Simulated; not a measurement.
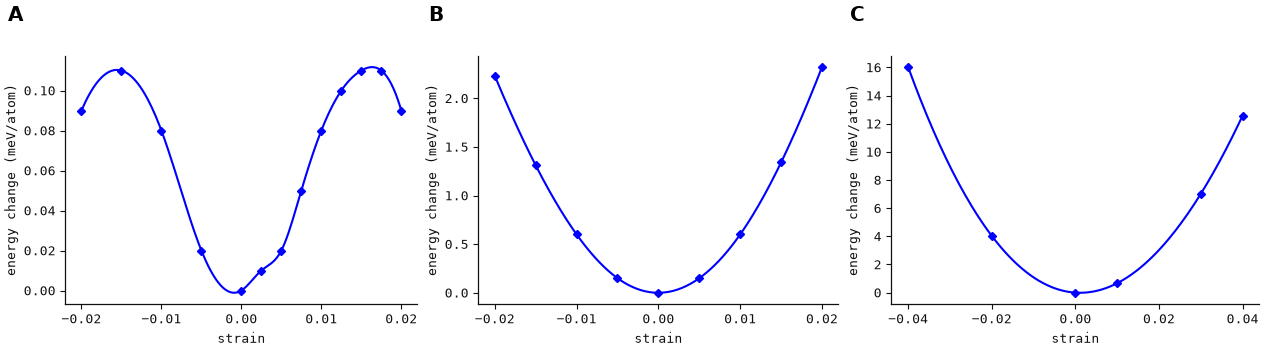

Each panel shows the energy change against strain for one of these solids: Al₂Cu, I4/mcm (No. 140), 14.5 Å³/atom, strain pattern [0, 1, 0, 0, 0, 0]; Cu₃Sn, Fm-3m (No. 225), 13.9 Å³/atom, strain pattern [1, -1, 0, 0, 0, 0]; Ta, P6_322 (No. 182), 22.4 Å³/atom, strain pattern [1, -1, 0, 0, 0, 0].

How it was computed, with an electronic-structure code: homogeneous strain of a crystal along one Voigt pattern with engineering shear, fractional coordinates fixed, by plane-wave density functional theory with PAW datasets, free energies less that of the undisturbed cell; scalar-relativistic. Level: PBEsol, no spin polarisation.

### Which panel belongs to which solid?

A is Cu₃Sn (energy change from 0.00 meV/atom to 0.11 meV/atom); B is Ta (energy change from 0.00 meV/atom to 2.32 meV/atom); C is Al₂Cu (energy change from 0.00 meV/atom to 16.02 meV/atom).

Cost: 24 of the runs behind this (PBEsol single point; inputs of 4 to 8 atoms) took 5.8 to 64 s of wall time each (median 23 s), on 1 to 2 threads of various AMD EPYC, Arm Neoverse and Intel Xeon processors. The hosts were shared, and the program was a development build.
